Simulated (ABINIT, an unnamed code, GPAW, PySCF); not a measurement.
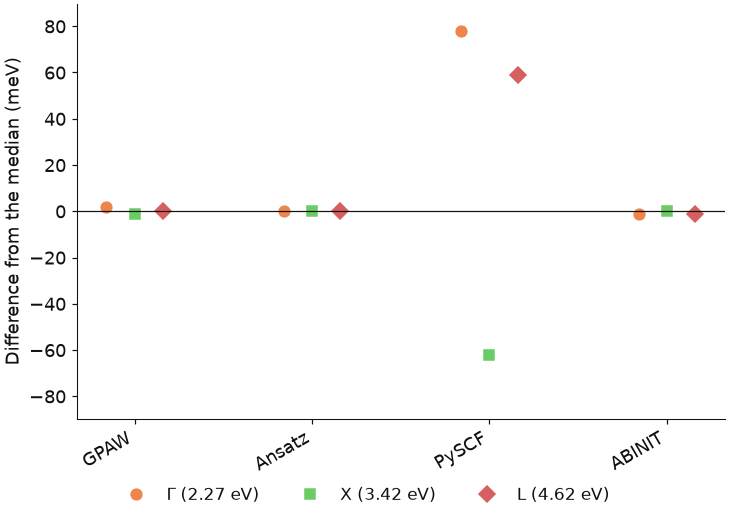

Lowest conduction level at each named k point, counted from the valence-band top at X, for antifluorite-type K2S, space group Fm-3m, 3 atoms in the primitive cell; cubic a = 7.414 Å. Four programs ran PBEsol (no spin polarisation, no spin-orbit coupling) on the same cell and 6×6×6 k mesh. The plot shows each result less the median of the plane-wave runs, which the legend gives.

Question: What spread should one expect between these programs?

Answer: The plane-wave programs (unnamed code, ABINIT and GPAW) agree within 4 meV at these points. PySCF departs by up to +78 meV (at Γ).

```
program         kind  valence electrons  Γ (eV)  X (eV)  L (eV)
   GPAW  plane waves                 24   2.274   3.417   4.625
 unnamed  plane waves                 24   2.272   3.418   4.625
  PySCF  local basis                 24   2.350   3.356   4.684
 ABINIT  plane waves                 24   2.271   3.418   4.624
```

Settings. PAW data sets generated in the run's folder for this functional, 600 eV cutoff, Fermi-Dirac smearing of 0.05 eV (GPAW 26.7.0). Unnamed-code PAW, 420 eV cutoff, Fermi-Dirac smearing of 0.05 eV (unnamed code). DZVP-MOLOPT-SR/GTH-PBE (potentials made for PBE), 6×6×6 k mesh in the self-consistent step, Fermi-Dirac smearing of 0.05 eV (PySCF 2.14.0). PseudoDojo NC SR PBEsol v0.4.1 standard, 1007 eV cutoff, Fermi-Dirac smearing of 0.05 eV (ABINIT).

LDA, GGA and most meta-GGA functionals understate gaps. The cell is a database's computed one. The unnamed code: the PAW data sets were made with another functional. PySCF: the potentials were made for another functional. PySCF: the basis of atomic orbitals isn't converged, which shifts gaps and empty levels.

Wall-clock, with 3 atoms in the input: PBEsol single point in the unnamed code, 2.4 s on one thread. Time covers all that its run computed. The hosts were shared, and the unnamed code was a development build.
